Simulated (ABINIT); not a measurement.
## Run report: Ga, geometry relaxation

The run: geometry relaxation of Ga (C2/c, 2 atoms in the cell). Method and program: Kohn-Sham DFT of a periodic cell, PBE with D3, JTH PAW PBE v2.0, no spin polarisation (ABINIT 10.8.3).

The structure derives from an entry of the Crystallography Open Database. The input holds or restrains some coordinates.

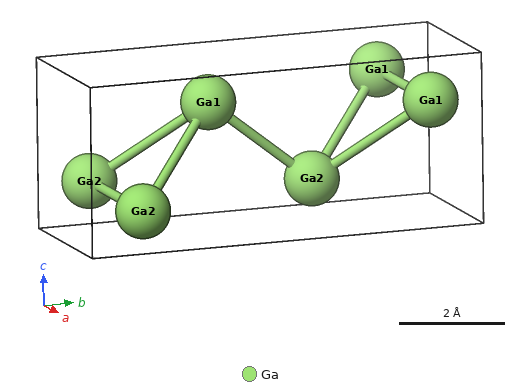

The input geometry (ball-and-stick view of the cell 2 times as large as that of the calculation, set on its symmetry axes, seen slightly off an axis; atoms are numbered from 1 in the order of the input). An atom can appear more than once, as a periodic image. Near neighbours in the periodic cell (some may lie outside the picture): Ga has 8 Ga at 2.69 to 2.92 Å.

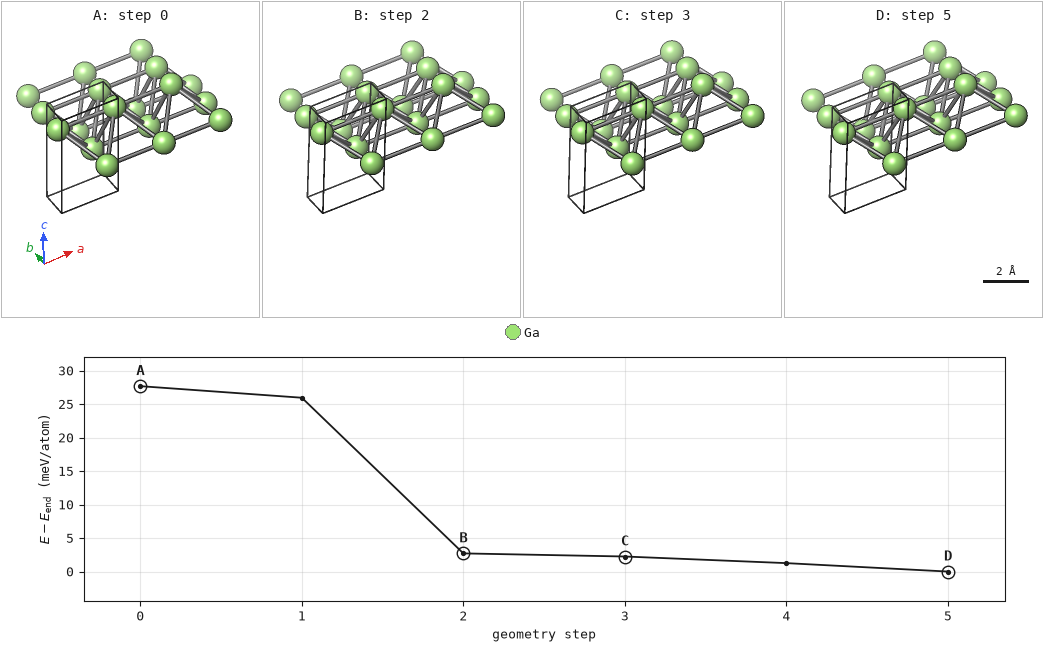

Frames of the restrained relaxation (ball-and-stick view of the reduced cell, repeated 3 × 3 × 1, seen slightly off an axis) above the curves, on which the letters mark them (steps are counted from 0).

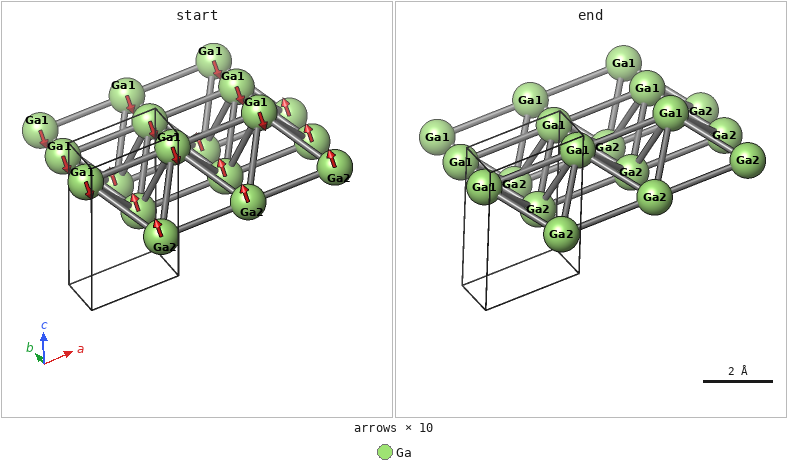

Before (left) and after (right) the restrained relaxation, at one scale (ball-and-stick view of the reduced cell, repeated 3 × 3 × 1, seen slightly off an axis). The red arrows give the displacements (without the part carried along by the change of the cell), magnified 10 times. The largest moves relative to the cell, 0.061 Å, are those of Ga1 and Ga2. The volume changes by +1.3 %, with a 2.766 → 2.962 Å (+7.1 %), b 3.332 → 3.284 Å (−1.4 %), c 4.257 → 4.138 Å (−2.8 %), α 89.3° → 89.8°, β 71.0° → 69.0°, γ 88.0° → 89.3°. Among the contacts that change: Ga1–Ga1 2.766 → 2.962 Å, Ga1–Ga2 2.920 → 2.810 Å. The space group stays C2/c (No. 15). The energy falls by 27.7 meV per atom in 5 geometry steps. The largest force component goes from 0.2 to 0.038 eV/Å. (Atoms are counted from 1 in the order of the input.)

The input that produced these results follows, with the program's output.

## Input file
```python
import json, os
import numpy as np
from ase.constraints import FixSymmetry
from ase.optimize import BFGS
from ase.filters import FrechetCellFilter
from ase.units import GPa
from ase.calculators.mixing import SumCalculator
from dftd3.ase import DFTD3
from ase.calculators.abinit import Abinit, AbinitProfile
from ase import Atoms

atoms = Atoms(['Ga', 'Ga'],
              cell=[[1.383, -4.0265, 0.0], [1.383, 4.0265, 0.0], [-0.1174474948, 0.0, 3.3299294416]],
              scaled_positions=[[0.131, 0.869, 0.75], [0.869, 0.131, 0.25]],
              pbc=True)

profile = AbinitProfile(command='abinit', pp_paths=[os.path.abspath('pseudos')])
params = dict(
    pps='pawxml', xc='PBE',
    chksymtnons=0,
    tolsym=1e-05,
    ecut=462.5936,
    pawecutdg=925.1871,
    pawxcdev=0,
    kptopt=1,
    ngkpt=[6, 6, 5],
    nshiftk=1,
    shiftk=[0.0, 0.0, 0.0],
    ixc=11,
    nband=17,
    occopt=3,
    tsmear=0.05,
    nstep=100,
    tolvrs=1e-09,
    prtwf=0,
    prtden=0,
    ecutsm=0.5,
)

atoms.calc = SumCalculator([Abinit(profile=profile, directory='run', **params), DFTD3(method='pbe', damping='d3zero')])
atoms.set_constraint(FixSymmetry(atoms, symprec=1e-4))
opt = BFGS(FrechetCellFilter(atoms), trajectory='opt.traj')
converged = opt.run(fmax=0.05, steps=30)
print('converged', converged)
print('cell (A)', np.round(atoms.cell[:], 5).tolist())
energy = atoms.get_potential_energy()
forces = atoms.get_forces()
stress = atoms.get_stress()
print(f'energy {energy:.6f} eV')
print('forces (eV/A)')
print(np.round(forces, 5))
print('stress (GPa, Voigt, tension positive)', np.round(stress / GPa, 4))
json.dump(dict(energy=energy, forces=forces.tolist(), stress=stress.tolist(), cell=atoms.cell.tolist(), frac=atoms.get_scaled_positions(wrap=False).tolist()), open('results.json', 'w'))
```

## File abinit.in
```
chksymtnons 0
ecut 462.5936 eV
ecutsm 0.5
ixc 11
kptopt 1
natom 2
nband 17
ngkpt
6 6 5
nshiftk 1
nsppol 1
nstep 100
occopt 3
pawecutdg 925.1871 eV
pawxcdev 0
prtden 0
prtwf 0
shiftk
0.0 0.0 0.0
tolsym 1e-05
tolvrs 1e-09
tsmear 0.05 eV
#Definition of the unit cell
acell
1.00000000000000 1.00000000000000 1.00000000000000 Angstrom
rprim
1.48073268068885 -3.86386695159424 0.01875575180821
1.48073268068885 3.86386695159424 0.01875575180821
-0.08088988760816 0.00000000000000 3.28278420483192
chkprim 0 # Allow non-primitive cells
#Definition of the atom types
ntypat 1
znucl 31
#Enumerate different atomic species
typat
 1 1
pseudos "./pseudos/Ga.GGA_PBE-JTH.xml"
#Definition of the atoms
xcart
2.68353443163141 5.27411973074499 4.68811554221844
2.75996429859598 -5.27411973074498 1.58633400354060
chkexit 1 # abinit.exit file in the running directory terminates after the current SCF
```

Launch command:
```bash
python run.py
```

## Output
```
Step          Energy          fmax
BFGS:    0    -4303.883057        0.313681
BFGS:    1    -4303.886512        0.311081
BFGS:    2    -4303.933000        0.205671
BFGS:    3    -4303.933929        0.191345
BFGS:    4    -4303.935907        0.142914
BFGS:    5    -4303.938424        0.036162
converged True
cell (A) [[1.48073, -3.86387, 0.01876], [1.48073, 3.86387, 0.01876], [-0.08089, 0.0, 3.28278]]
energy -4303.938424 eV
forces (eV/A)
[[ 0.       0.03768  0.     ]
 [-0.      -0.03768 -0.     ]]
stress (GPa, Voigt, tension positive) [ 0.2761  0.1528 -0.0499 -0.      0.0122 -0.    ]
```

## Trajectory as extended XYZ (Å, eV, eV/Å), 6 frames, from step=0 to step=5
```
2
Lattice="1.3830 -4.0265 0.0000 1.3830 4.0265 0.0000 -0.1174 0.0000 3.3299" Properties=species:S:1:pos:R:3:forces:R:3 step=0 energy=-4303.88306
Ga    1.2949    2.9716    2.4974    0.0000  -0.1985   0.0000
Ga    1.3536   -2.9716    0.8325    0.0000   0.1985   0.0000
2
Lattice="1.3860 -4.0217 0.0006 1.3860 4.0217 0.0006 -0.1161 0.0000 3.3287" Properties=species:S:1:pos:R:3:forces:R:3 step=1 energy=-4303.88651
Ga    1.2989    2.9652    2.4972    0.0000  -0.1832   0.0000
Ga    1.3570   -2.9652    0.8328    0.0000   0.1832   0.0000
2
Lattice="1.4774 -3.8895 0.0195 1.4774 3.8895 0.0195 -0.0785 0.0000 3.2852" Properties=species:S:1:pos:R:3:forces:R:3 step=2 energy=-4303.93300
Ga    1.4185    2.7934    2.4834    0.0000   0.2129   0.0000
Ga    1.4578   -2.7934    0.8408    0.0000  -0.2129   0.0000
2
Lattice="1.4645 -3.9046 0.0167 1.4645 3.9046 0.0167 -0.0841 0.0000 3.2912" Properties=species:S:1:pos:R:3:forces:R:3 step=3 energy=-4303.93393
Ga    1.4015    2.8171    2.4851    0.0000   0.1070   0.0000
Ga    1.4435   -2.8171    0.8395    0.0000  -0.1070   0.0000
2
Lattice="1.4708 -3.8918 0.0177 1.4708 3.8918 0.0177 -0.0824 0.0000 3.2882" Properties=species:S:1:pos:R:3:forces:R:3 step=4 energy=-4303.93591
Ga    1.4090    2.8066    2.4838    0.0000   0.1090   0.0000
Ga    1.4502   -2.8066    0.8397    0.0000  -0.1090   0.0000
2
Lattice="1.4807 -3.8639 0.0188 1.4807 3.8639 0.0188 -0.0809 0.0000 3.2828" Properties=species:S:1:pos:R:3:forces:R:3 step=5 energy=-4303.93842
Ga    1.4201    2.7909    2.4808    0.0000   0.0377   0.0000
Ga    1.4605   -2.7909    0.8395    0.0000  -0.0377   0.0000
```

## Results in brief

```json
{"quantity": "outcome", "value": "converged under the restraints of the input"}
{"quantity": "space group (tolerance 0.01 Å)", "value": "C2/c (15)"}
{"quantity": "electrons treated", "value": "26"}
{"quantity": "free energy", "value": "−4303.9382 eV"}
{"quantity": "dispersion energy", "value": "−0.3612 eV"}
{"quantity": "gap on the k-point mesh", "value": "none (metallic)"}
{"quantity": "pressure", "value": "−0.13 GPa"}
{"quantity": "final volume", "value": "37.58 Å³"}
{"quantity": "largest force (length of the vector) at the end, held atoms and coordinates included", "value": "0.038 eV/Å"}
{"quantity": "final cell", "value": "a = 4.138 Å, b = 4.138 Å, c = 3.284 Å, α = 90.25°, β = 90.25°, γ = 138.06°"}
{"quantity": "hardware", "value": "1 thread of Arm Neoverse V1, 24 GiB of memory available, shared host"}
{"quantity": "wall time", "value": "2.7 min"}
{"quantity": "peak memory", "value": "0.11 GiB"}
```
